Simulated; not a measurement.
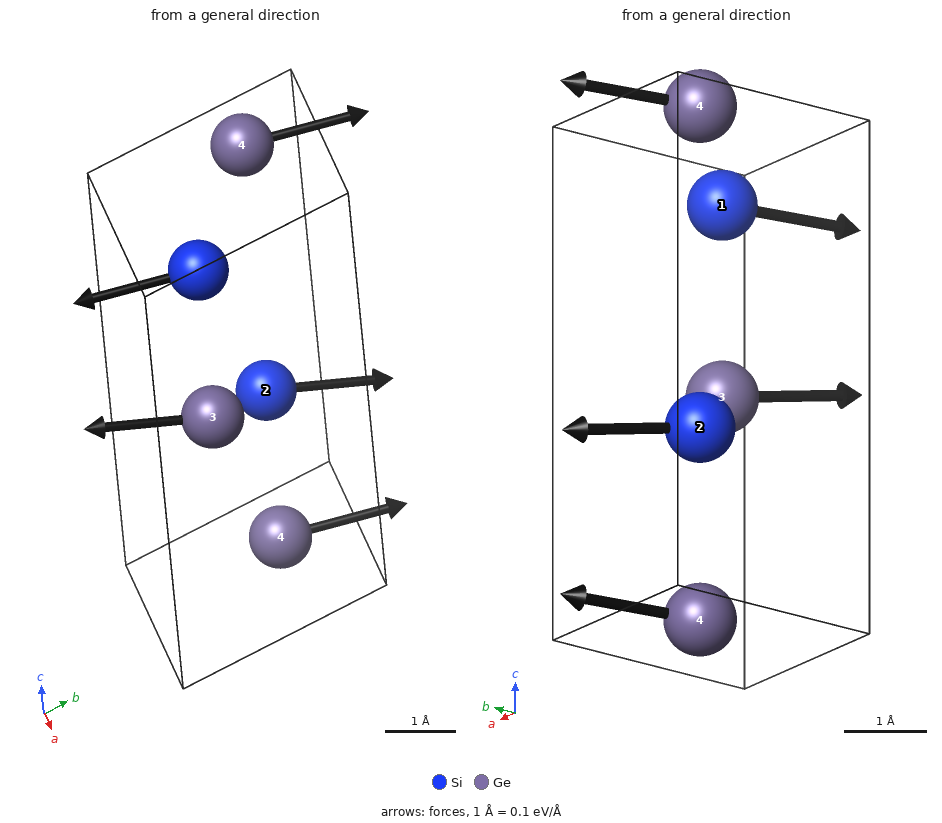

View from two general directions, drawn as a spheres-only model. One simulation cell is framed, with atoms on its boundary repeated. The arrows are the computed forces on the atoms.

System: SiGe. Calculation details: unnamed code, DFT PBEsol, scalar-relativistic, plane waves, PAW; a 420 eV plane-wave basis, k-grid 12×12×6, Gaussian smearing of 0.03 eV, no spin polarisation.

Q: Could this be the end point of a relaxation?

A: No. The atoms still feel forces of up to about 0.15 eV/Å, above a usual threshold of 0.01 to 0.03 eV/Å.

Q: Find the atom with the largest force.

A: Si1, Si2, Ge3 and Ge4, about 0.15 eV/Å.

Q: How big are the forces on each element on average?

A: Mean magnitudes: about Si 0.15 eV/Å, Ge 0.15 eV/Å.

The initial geometry was a structure listed in the Materials Project. The cell was then strained or its atoms displaced on purpose. The program was used for an electronic-structure calculation on it.

The PBEsol single point behind this (4 atoms in its input) took 65 s (wall time) on one thread of Intel Xeon at 2.5 GHz (Skylake/Cascade Lake), with a peak memory of 0.53 GiB. The host was shared, so the time is rough. The program was a development build.
